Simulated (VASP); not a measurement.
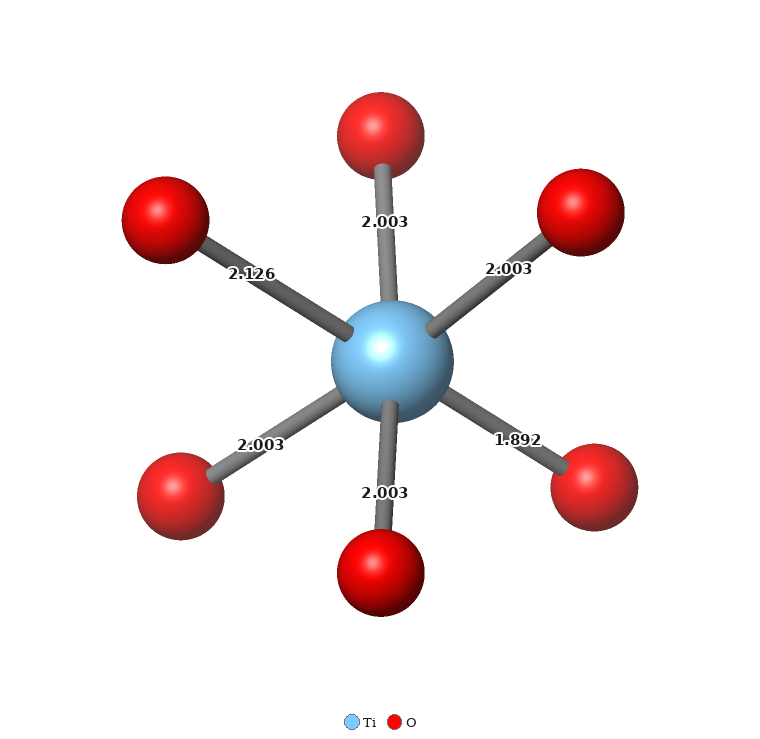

The surroundings of site Ti1 (at 0.500, 0.500, 0.490) in BaTiO$_{3}$ (P4mm), with bond lengths in Å.

The cell is taken from an entry of the Crystallography Open Database, as set up for an electronic-structure calculation.

```xyz
5
Lattice="3.9998 0.0000 0.0000 0.0000 3.9998 0.0000 0.0000 0.0000 4.0180" Properties=species:S:1:pos:R:3 pbc="T T T"
Ba    0.0000    0.0000    0.0000
Ti    1.9999    1.9999    1.9688
O     0.0000    1.9999    2.0773
O     1.9999    0.0000    2.0773
O     1.9999    1.9999    0.0763
```

Bond valence s = exp((R0 − d)/b), R0 fitted to published crystal structures with b = 0.37 Å; R0 in Å: Ti4+–O 1.801.

### Calculate the bond-valence sum of Ti1 from the bonds drawn.

1 × 0.782 + 4 × 0.579 + 1 × 0.415 = 3.51 v.u., against a formal valence of 4: underbonded (bonds long for this ion) by 0.49.

Further R0 (Å): Ba2+–O 2.279.

### And over the whole structure?

| site | x, y, z | formal valence | bond-valence sum | difference |
| --- | --- | --- | --- | --- |
| Ba1 | 0.000, 0.000, 0.000 | +2 | 2.72 | 0.72 |
| Ti1 | 0.500, 0.500, 0.490 | +4 | 3.53 | -0.47 |
| O1 | 0.000, 0.500, 0.517 | −2 | 2.07 | 0.07 |
| O2 | 0.500, 0.500, 0.019 | −2 | 2.11 | 0.11 |

These sums include all anions within 5 Å. The global instability index (root mean square of the differences over all atoms) is 0.39 v.u.: above 0.2, which by the usual rule of thumb marks a strained structure, or a parameter that doesn't suit the bond. The cell was not relaxed for this table, and a volume that is off by a few per cent shifts all sums together.

The PBE single point behind this (5 atoms in its input) took 48 s of wall time on one MPI rank of AMD EPYC 9R45 (Zen 5). Command: `mpirun -np 1 vasp_std > vasp.out`. The host was shared with other jobs, which can slow a run.
